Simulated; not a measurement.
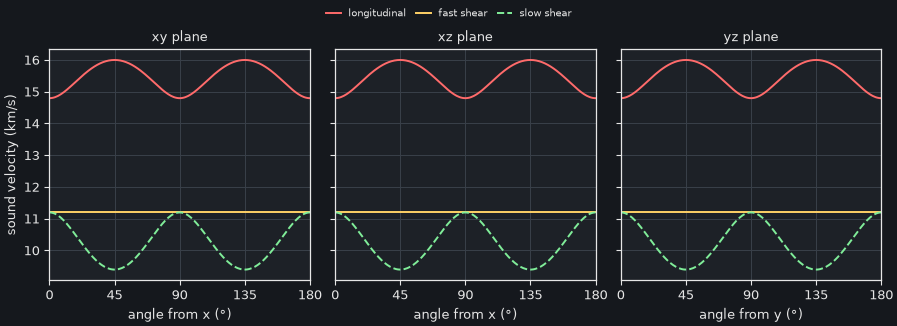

The figure shows the sound velocities against the direction of travel in the xy, xz and yz planes, from the elastic constants and the density for BN, space group F-43m (No. 216).

Starting cell:
```xyz
2
Lattice="0.0000 1.8130 1.8130 1.8130 0.0000 1.8130 1.8130 1.8130 0.0000" Properties=species:S:1:pos:R:3 pbc="T T T"
N     0.9065    0.9065    0.9065
B     0.0000    0.0000    0.0000
```

Computed with an electronic-structure code: plane-wave DFT, no spin polarisation; elastic constants in Voigt order on the axes of the given cell. Level: LDA.

- k mesh: 10×10×10
- occupations: fixed
- potentials: built-in PAW
- wave cutoff: 420 eV
- density cutoff: 1680 eV
- program settings: xc grid level 1

How fast does sound travel along the Cartesian axes?

Answer. Along x the longitudinal wave runs at 14.80 km/s and the transverse ones at 11.20 and 11.20 km/s, the same along y and z; along x + y they run at 16.00, 11.20 and 9.40 km/s (density 3.46 g/cm³).

Keep in mind: cell stressed by over 3 GPa; pulay correction over one gpa.

Time and hardware: the LDA elastic-constant run behind this (2 atoms in its input) took 10 s of wall time on 2 threads of Intel Xeon at 2.7 GHz, with a peak memory of 0.33 GiB. The host was shared with other jobs. The program was a development build.
